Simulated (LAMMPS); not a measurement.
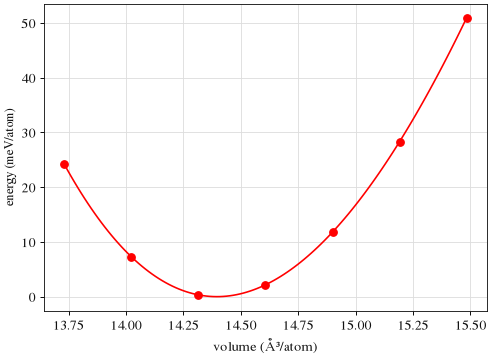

The plot gives the computed energy against volume for SiMo₃, space group Pm-3n (No. 223).

The given structure:
```xyz
8
Lattice="4.8890 0.0000 0.0000 0.0000 4.8890 0.0000 0.0000 0.0000 4.8890" Properties=species:S:1:pos:R:3 pbc="T T T"
Mo    0.0000    2.4445    1.2223
Mo    0.0000    2.4445    3.6668
Mo    2.4445    1.2223    0.0000
Mo    3.6668    0.0000    2.4445
Mo    2.4445    3.6668    0.0000
Mo    1.2223    0.0000    2.4445
Si    2.4445    2.4445    2.4445
Si    0.0000    0.0000    0.0000
```

Calculation (LAMMPS 22 Jul 2025 update 4): interatomic potential or force field; energies at scaled volumes of the given cell, shape and fractions fixed unless a setting frees them, counted from the fit's minimum, third-order Birch-Murnaghan fit.

- method: MEAM
- potentials: library.meam

From this curve and the settings, what does the calculation give for the pressure at the same points?

The pressure falls from 12.23 GPa at volume 13.73 Å³/atom to −13.95 GPa at 15.48 Å³/atom, and changes sign near 14.40 Å³/atom.

```tsv
volume (Å³/atom)	pressure (GPa)
13.73	12.23
14.02	6.45
14.32	1.32
14.61	-3.23
14.90	-7.25
15.19	-10.81
15.48	-13.95
```

Note: cross terms by mixing rule.

Time and hardware: the LAMMPS run behind this took 0.09 s of wall time on one thread of Arm Neoverse V1. The command was `lmp -in in.lammps -log none -nocite`. The host was shared with other jobs.
